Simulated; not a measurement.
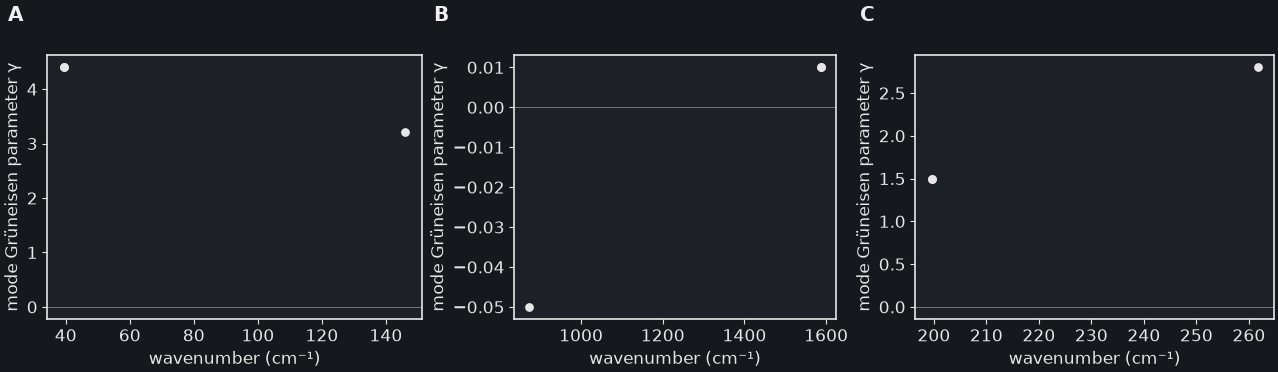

Each panel shows the mode Grüneisen parameters against frequency for one of these solids: Au, P6_3/mmc (No. 194), 17.0 Å³/atom; C, R-3m (No. 166), 9.5 Å³/atom; Ru, P6_3/mmc (No. 194), 13.3 Å³/atom.

How it was computed, with an electronic-structure code: mode Grüneisen parameters, minus d ln(frequency) over d ln(volume), from cells at 0.98 and 1.02 times the rest volume with shape and atoms relaxed, modes matched by rank; plane waves with PAW datasets, Γ-centred k mesh. Level: PBEsol, no spin polarisation.

### Which panel belongs to which solid?

A is Au (modes from 39.6 to 146.0 cm⁻¹); B is C (modes from 872.7 to 1588.2 cm⁻¹); C is Ru (modes from 199.6 to 261.7 cm⁻¹).

For Au, limits of the calculation: metal sensitive to the k mesh.

For C, limits of the calculation: a crossing between the sampled k points may be missed; response not fully shown to be converged on the k mesh.

For Ru, limits of the calculation: metal sensitive to the k mesh.

Cost: 18 timed runs behind this took 8.5 s to 1.9 min of wall time each (median 28 s), on one thread of AMD EPYC 9R45 (Zen 5) or Intel Xeon Platinum 8259CL (Skylake/Cascade Lake). The hosts were shared, so the times are rough. The program was a development build.
